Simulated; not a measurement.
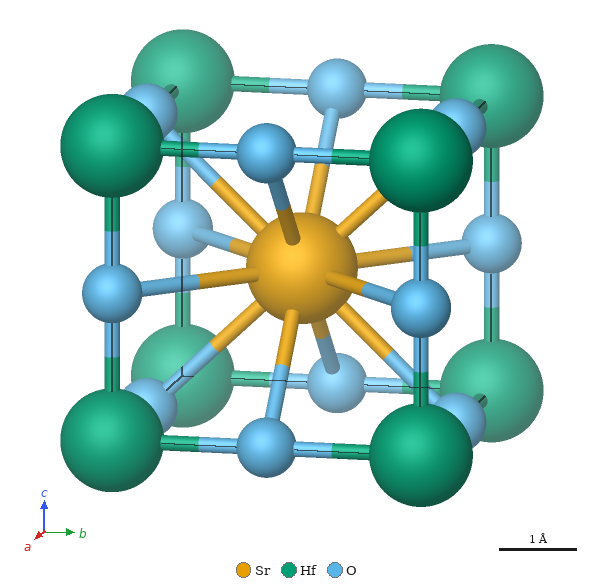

View slightly off an axis, drawn as a ball-and-stick model. The edges of the conventional unit cell are marked.

SrHfO3, space group P4/mmm (No. 123), a = 4.118 Å, b = 4.118 Å, c = 3.914 Å, α = 90.00°, β = 90.00°, γ = 90.00°. It goes back to a structure based on an entry of the Crystallography Open Database. The cell was then strained or its atoms displaced on purpose. It was the input of a calculation with the program.

This one geometry was computed with an electronic-structure code (DFT, plane waves, PAW) at three levels of theory: HSE06, r2SCAN and PBE. It was relaxed with r2SCAN and then strained.

**Which level gives the highest pressure at this volume, and what does that say about its equilibrium volume?**

Highest: PBE (14.8 GPa), which points to the largest equilibrium volume. Lowest, with the smallest volume: HSE06 (10.9 GPa) and r2SCAN (10.8 GPa). Levels within 0.5 GPa of each other can't be told apart.

**How does the band gap change with the level of theory?**

PBE: a gap of 3.63 eV, direct; r2SCAN: a gap of 4.22 eV, direct; HSE06: a gap of 5.26 eV, indirect.

**Collect the results in a table.**

| level | cutoff (eV) | k-mesh of the run's cell | gap (eV) | pressure (GPa) |
| --- | --- | --- | --- | --- |
| HSE06 | 420 | 4×4×4 | 5.26 | 10.9 |
| r2SCAN | 500 | 6×6×6 | 4.22 | 10.8 |
| PBE | 420 | 6×6×6 | 3.63 | 14.8 |

Gaps are taken on the k-mesh, the band path or extra points of each run.

Wall times with 5 atoms in the input: PBE single point, 2.4 s; r2SCAN single point, 4.1 s; HSE06 single point, 30 s. They ran on 4 threads of Arm Neoverse V1. Launch command: `dft run input.yaml --threads 4 --pin off --max-ram 4608MiB --backend cpu --events-out ev --progress --plain --runs-dir out`. The times give a sense of scale, and aren't a controlled comparison. The hosts were shared, so the times are rough. The program was a development build.
